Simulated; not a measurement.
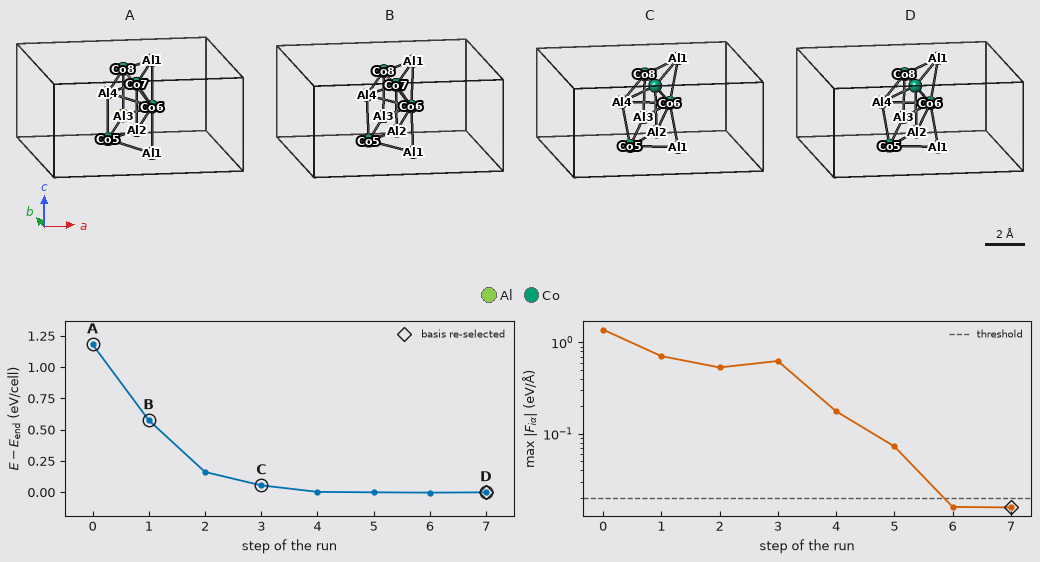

Frames of a relaxation of a wire of composition AlCo, marked on the history of the run. A ball-and-stick model of the cell of the calculation, with the vacuum cut short, seen slightly off an axis.

Case: wire along [1 1 1], 8 atoms a period.

Level of theory: DFT PBE, scalar-relativistic, plane waves, PAW.

Input
```yaml
crystal:
  lattice:
    - [11.3, 0.0, 0.0]
    - [0.0, 13.3, 0.0]
    - [0.0, 0.0, 4.9396398748]
  atoms:
    - { symbol: Al, position: [0.6030340074, 0.5, 0.0] }
    - { symbol: Al, position: [0.5, 0.3483759749, 0.3333333333] }
    - { symbol: Al, position: [0.5, 0.6516240251, 0.3333333333] }
    - { symbol: Al, position: [0.3969659926, 0.5, 0.6666666667] }
    - { symbol: Co, position: [0.3969659926, 0.5, 0.1666666667] }
    - { symbol: Co, position: [0.6030340074, 0.5, 0.5] }
    - { symbol: Co, position: [0.5, 0.3483759749, 0.8333333333] }
    - { symbol: Co, position: [0.5, 0.6516240251, 0.8333333333] }
basis:
  ecutwfc: 420
kpoints:
  mp_grid: { grid: [1, 1, 11] }
hamiltonian:
  xc: pbe
scf:
  occupations: { method: gaussian, width: 0.05 }
output:
  forces: true
  stress: true
  eigenvalues: true
  populations: true
  write_density: true
  write_potential: true
  elf: true
  volumetric_format: npy
relax:
  adjacent_minimum: "off"
  f_tol: 0.02
  max_steps: 45
  cell: { fix: [a, b, alpha, beta, gamma], stress_tol: 0.03 }
```

Run as
```bash
dft run input.yaml --threads 4 --pin off --max-ram 11264MiB --backend cpu --events-out ev --progress --plain --runs-dir out
```

Q: What happens along the run?

A: Over 6 accepted moves (7 points after the start) the energy falls by 1.182 eV per cell of the calculation. The largest force component goes from 1.4 to 0.016 eV/Å. At 1 point the geometry stayed and the basis and grid were re-selected for the new cell (energy shift of 2.3 meV per cell of the calculation at most each time). The largest moves relative to the structure's centre, 0.46 Å, are those of Al1 and Al4. By element the largest moves are Al 0.46 Å, Co 0.42 Å. Along the periodic axis the drawn cell goes c 4.940 → 4.707 Å (−4.7 %). Some distances before and after: Co5–Co7 2.852 → 2.299 Å, Al1–Co6 2.470 → 2.367 Å, Al1–Co5 2.470 → 2.566 Å, Al2–Co7 2.470 → 2.383 Å. Among the angles between lasting bonds that change: Co7–Al1–Co8 109.5° → 81.2°, Al1–Co8–Al4 70.5° → 98.8°, Co5–Al1–Co6 109.5° → 83.5°. Energy changes below include the shifts from bases selected anew. From step 0 to 1: Co atoms move most (0.15 Å), energy −0.606 eV per cell of the calculation. From step 1 to 3: Al atoms move most (0.37 Å), energy −0.520 eV per cell of the calculation. From step 3 to 7: Co atoms move most (0.04 Å), energy −55.8 meV per cell of the calculation.

```json
{"step": "0", "E − E(0), meV/atom": "0.00", "largest force component, eV/Å": "1.3812", "note": ""}
{"step": "1", "E − E(0), meV/atom": "-75.72", "largest force component, eV/Å": "0.7094", "note": ""}
{"step": "2", "E − E(0), meV/atom": "-127.38", "largest force component, eV/Å": "0.5332", "note": ""}
{"step": "3", "E − E(0), meV/atom": "-140.74", "largest force component, eV/Å": "0.6270", "note": ""}
{"step": "4", "E − E(0), meV/atom": "-147.26", "largest force component, eV/Å": "0.1771", "note": ""}
{"step": "5", "E − E(0), meV/atom": "-147.72", "largest force component, eV/Å": "0.0731", "note": ""}
{"step": "6", "E − E(0), meV/atom": "-148.01", "largest force component, eV/Å": "0.0159", "note": ""}
{"step": "7", "E − E(0), meV/atom": "-147.72", "largest force component, eV/Å": "0.0157", "note": "same geometry, new basis"}
```

Limits of the set-up: the k-point mesh may be coarse for a cell with partly filled bands.

Time and hardware: the PBE cell relaxation behind this (8 atoms in its input) took 28 s (wall time) on 4 threads of Intel Xeon 6975P-C (Granite Rapids), with a peak memory of 1.3 GiB. The host was shared, and the program was a development build.
